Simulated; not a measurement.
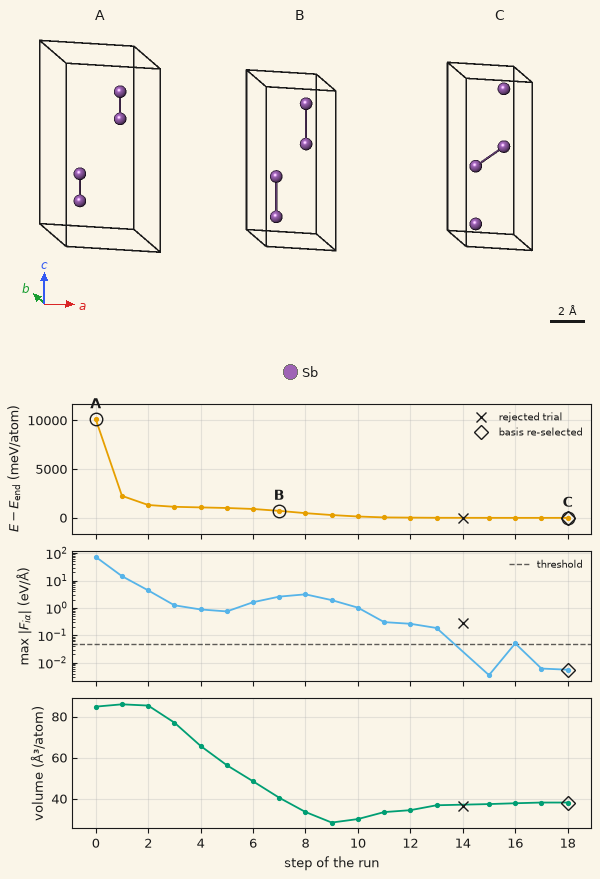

Frames of a relaxation of a crystal of Sb (a generated structure, set up in P6_3/mmc) (coarse preliminary run), marked on the history of the run. The picture is a ball-and-stick view of the cell of the calculation, seen slightly off an axis.

Case: N → Sb on all its sites, cell and atoms relaxed.

All numbers below come from DFT PBE+D3(BJ), scalar-relativistic, plane waves, PAW.

The input:
```yaml
crystal:
  lattice:
    - [5.8659194327, 0.0, 0.0]
    - [-2.9329597163, 5.0800352452, 0.0]
    - [0.0, 0.0, 11.3927057616]
  atoms:
    - { symbol: Sb, position: [0.3333333333, 0.6666666667, 0.3242381808] }
    - { symbol: Sb, position: [0.3333333333, 0.6666666667, 0.1757618192] }
    - { symbol: Sb, position: [0.6666666667, 0.3333333333, 0.8242381808] }
    - { symbol: Sb, position: [0.6666666667, 0.3333333333, 0.6757618192] }
basis:
  ecutwfc: 420
kpoints:
  mp_grid: { grid: [6, 6, 2] }
hamiltonian:
  xc: pbe
  dispersion: d3bj
scf:
  occupations: { method: gaussian, width: 0.1 }
output:
  forces: true
  stress: true
  eigenvalues: true
relax:
  adjacent_minimum: "off"
  f_tol: 0.05
  max_steps: 60
  cell: { stress_tol: 0.5 }
```

Run as
```bash
dft run input.yaml --threads 1 --pin off --max-ram 2560MiB --backend cpu --events-out ev --progress --plain --runs-dir out
```

### Describe the path.

The energy falls by 10114 meV per atom in 16 accepted moves (18 points after the start). Largest force component: 73 eV/Å at the start, 0.0056 eV/Å at the end. The pressure goes from 38.60 to −0.13 GPa. The line search rejected the trial step at point 14 of the run, counted from 0. The SCF was repeated once at an unchanged geometry on a basis and grid sized afresh for the cell, which shifted the energy by 1.5 meV per atom at most. The largest moves relative to the cell, 1.02 Å, are those of Sb1, Sb2, Sb3 and Sb4. Sb1 goes along +c. The volume changes by −55.0 %, with a = b 5.866 → 4.108 Å (−30.0 %), c 11.393 → 10.452 Å (−8.3 %). Among the contacts that change: Sb1–Sb4 5.245 → 2.880 Å, Sb1–Sb2 1.692 → 3.591 Å. New near contacts form: Sb1–Sb4 (5.24 → 2.88 Å), Sb2–Sb3 (5.24 → 2.88 Å). Near contacts open: Sb1–Sb2 (1.69 → 3.59 Å), Sb3–Sb4 (1.69 → 3.59 Å). The space group stays P6_3/mmc (No. 194). Energy changes below include the shifts from bases selected anew. From step 0 to 7: Sb atoms move most (0.52 Å), volume −52.3 %, energy −9397 meV per atom. From step 7 to 18: Sb atoms move most (0.48 Å), volume −5.8 %, energy −716 meV per atom.

The PBE+D3(BJ) cell relaxation behind this (4 atoms in its input) took 2.8 min on one thread of Intel Xeon Platinum 8488C (Sapphire Rapids), with a peak memory of 0.57 GiB. The host was shared with other jobs. The program was a development build.
